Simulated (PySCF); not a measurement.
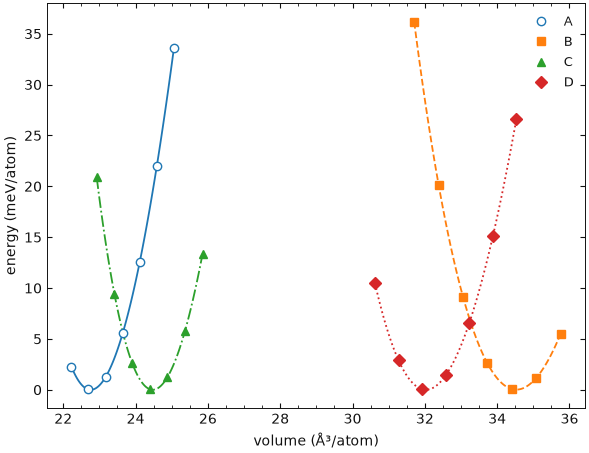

The figure shows the energy against volume, with one curve for each compound, for AgBr, BaS, SnS and TePb (all in space group Fm-3m (No. 225)). The labels are replaced by letters.

Method: periodic DFT in Gaussian orbitals, no spin polarisation; energies at scaled volumes of the given cell, shape and fractions fixed, counted from the fit's minimum, third-order Birch-Murnaghan fit (PySCF 2.14.0). Level: LDA.

- occupations: Fermi–Dirac
- smearing width: 0.05 eV
- potentials: DZVP MOLOPT SR/GTH PBE

Question: Which letter stands for which compound?

Answer: A: AgBr; B: TePb; C: SnS; D: BaS.

Limits of the calculation: coarse k mesh (AgBr, BaS); spin-orbit coupling left out, heavy elements (TePb).

Timing: 4 timed runs behind this (inputs of 2 atoms) needed 91 s to 16 min of wall time each, on 4 threads of various Intel Xeon processors. The hosts were shared with other jobs.
